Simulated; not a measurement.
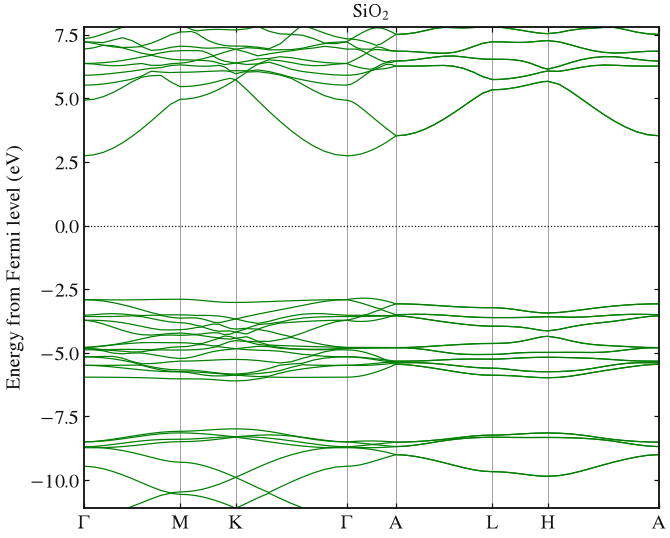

Band structure. Energies are counted from the Fermi level. The path runs straight from each named point to the next.

Calculation on SiO$_{2}$, space group P6_322, 12 atoms in the cell; a = 5.069 Å, c = 8.558 Å (hexagonal axes).

Method: PBEsol, all-electron LAPW, no spin polarisation, no spin-orbit coupling, 6×6×3 k mesh.

Question: What does the band structure say about the gap?

Answer: The bands leave a gap. The gap along this path is 5.59 eV, from the valence-band top between Γ and A to the conduction-band bottom at Γ; the smallest direct gap, between Γ and A, is only slightly larger at 5.63 eV. At M the top valence band lies only 0.04 eV lower.

Question: How much do the top valence band and the lowest conduction band disperse along the path?

Answer: The top valence band spans 0.6 eV and the lowest conduction band 3.0 eV.

Question: What are the direct gaps at H, L and K?

Answer: The direct gaps are 9.10 eV at H, 8.56 eV at L and 8.75 eV at K.

LDA, GGA and most meta-GGA functionals understate gaps. The usual form of SiO2 is α-quartz.

A run of the PBEsol band structure behind this (12 atoms in its input) took 32 s of wall time on 8 threads of AMD EPYC 9R45 (Zen 5), with a peak memory of 2.1 GiB. The host was shared, so the time is rough. The program was a development build.
